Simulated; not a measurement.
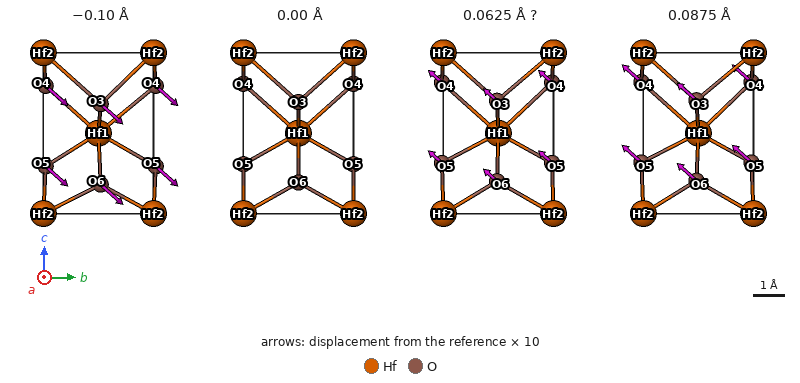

Energy scan for crystalline HfO2 (P4_2/nmc), in which the whole O sublattice is shifted rigidly, towards the nearest copy of atom 2 (Hf) at 2.420 Å, all else fixed. A ball-and-stick model of the cell of the calculation, repeated 2 × 1 × 1 with one cell outlined, seen along the a axis. Purple arrows: displacements from the reference.

Level of theory: DFT PBE, scalar-relativistic, plane waves, PAW. Set-up: plane-wave cutoff 420 eV; k-point mesh 6 × 6 × 4; occupations gaussian; smearing width 0.05 eV; no spin polarisation. Energies (free energies at the smearing named) are counted from the relaxed crystal.

| displacement (Å) | ΔE (meV/cell) |
| --- | --- |
| −0.1000 | 92.6 |
| −0.0500 | 22.9 |
| 0.0000 | 0.0 |
| 0.0125 | 1.4 |
| 0.0250 | 5.7 |
| 0.0375 | 12.8 |
| 0.0625 | ? |
| 0.0750 | 51.7 |
| 0.0875 | 70.6 |

One row is withheld. What is its energy?

Answer. A straight line between the two neighbours gives 38.7 meV/cell. A cubic through the four nearest rows (0.0250, 0.0375, 0.0750, 0.0875) gives, with Lagrange weights, (−0.2000)(5.7) + (0.5000)(12.8) + (1.0000)(51.7) + (−0.3000)(70.6) = 35.8 meV/cell. The calculation gives 35.8 meV/cell, so the cubic is right to the digits shown and the straight line 2.9 meV/cell too high, as the curve bends upwards here.

The whole profile:

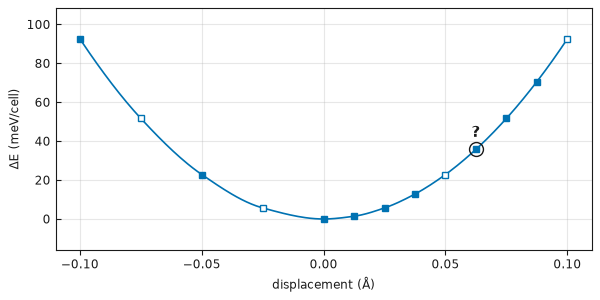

Timing: 8 of the runs behind this (PBE single point; inputs of 6 atoms) needed 4.3 to 13 s of wall time each (median 13 s), on one thread of Arm Neoverse V2. Launch command: `dft run input.yaml --threads 1 --pin off --max-ram 2560MiB --backend cpu --events-out ev --progress --plain --runs-dir out`. The hosts were shared, and the program was a development build.
